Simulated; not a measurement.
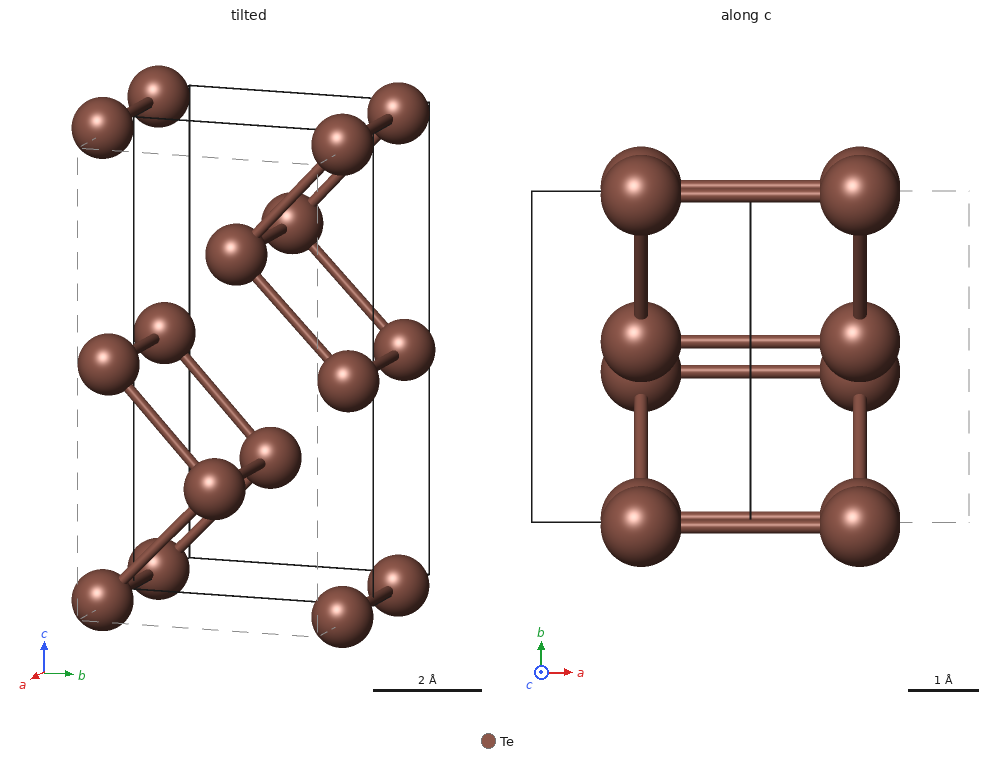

Ball-and-stick drawing of the structure, looking slightly off an axis and along the c axis. The drawing covers 2×1×1 cells, and the solid lines enclose one conventional unit cell.

Describe the crystal.

The element is tellurium. The symmetry is that of Pmc2_1 (No. 26), on a primitive orthorhombic lattice. The cell holds four atoms. The numbers of neighbours within bonding distance are Te 4.

Starting structure: a structure listed in the Materials Project. Earlier steps of the study may have refined or changed the cell and positions. It was the input of a calculation with the program.

The PBE single point behind this (4 atoms in its input) needed 3.7 s of wall time on one thread (processor not recorded). The program was a development build.
